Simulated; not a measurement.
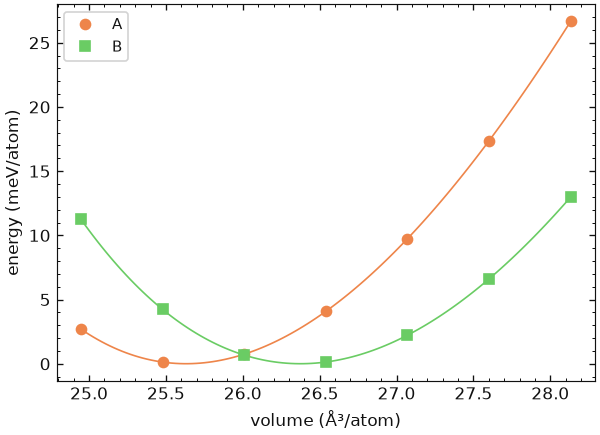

The figure compares two calculations of the energy against volume, each curve from its own zero. The first is for In, space group P6_3/mmc (No. 194).

The cell holds 2 atoms.

Computed with an electronic-structure code: plane-wave DFT, no spin polarisation; energies at scaled volumes of the given cell, shape and fractions fixed, counted from the fit's minimum, third-order Birch-Murnaghan fit. Level: PBEsol.

k mesh 9×9×5; occupations Fermi–Dirac; smearing width 0.05 eV; potentials built-in PAW; wave cutoff 420 eV; density cutoff 1680 eV.

In the second, the level changes from PBEsol to r2SCAN. The second calculation uses wave cutoff 500.0 eV.

**Which of A and B is the second calculation, and what did the change do?**

B. The equilibrium volume rises from 25.63 to 26.38 Å³/atom (+2.9 %) and the bulk modulus falls from 44.2 to 41.1 GPa (−7.0 %).

For both, limits of the calculation: the atomic fractions, and in a volume scan the shape, are frozen while scaling, which makes layered, chain and framework solids too stiff.

V0 and the bulk modulus come from third-order Birch–Murnaghan fits.

Timing: 16 timed runs behind this (inputs of 2 atoms) took 1.5 to 24 s of wall time each (median 3.1 s), on 2 threads of Arm Neoverse V1 or Intel Xeon Platinum 8259CL (Skylake/Cascade Lake). The hosts were shared, so the times are rough. The program was a development build.
